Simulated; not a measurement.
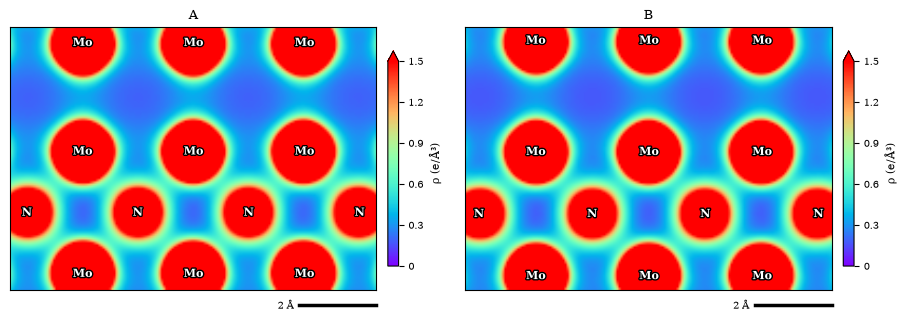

Mo₂N. The valence charge density (pseudo) of two cells that differ in size, on the (011) plane of each (indices in the axes of the calculation cell), at one length scale and on one colour scale; one has 12.0 and the other 12.7 Å³ an atom.

The calculation used DFT r2SCAN, scalar-relativistic, plane waves, PAW.

Core electrons are frozen (PAW), and the valence fields are smoothed inside the atomic spheres.

The larger cell:

```
Mo N
1.0
     2.93818    0.00000    0.00000
    -1.46909    0.84818    5.08485
     1.46909   -2.54454    0.00000
Mo N
2 1
Direct
  0.24341 0.73024 0.24341
  0.75659 0.26976 0.75659
  0.00000 0.00000 0.00000
```

The smaller cell: a = 2.881 Å, b = 5.261 Å, c = 2.881 Å, α = 105.89°, β = 60.00°, γ = 105.89°.

**Which is the denser cell? Describe the effect of the change.**

Panel A is the smaller cell, by 6 % in volume. From the larger cell to the smaller, the shortest Mo–N contact goes from 2.18 to 2.15 Å, and the density at its midpoint from 0.59 to 0.64 e/Å³; the pressure goes from −17 to 0.0 GPa.

Wall-clock times with 3 atoms in the input: r2SCAN fixed-volume relaxation, 3.4 min; r2SCAN cell relaxation, 4.1 min. They ran on one thread of Intel Xeon Platinum 8259CL (Skylake/Cascade Lake). Each time covers all that its run computed. The hosts were shared with other jobs. The program was a development build.
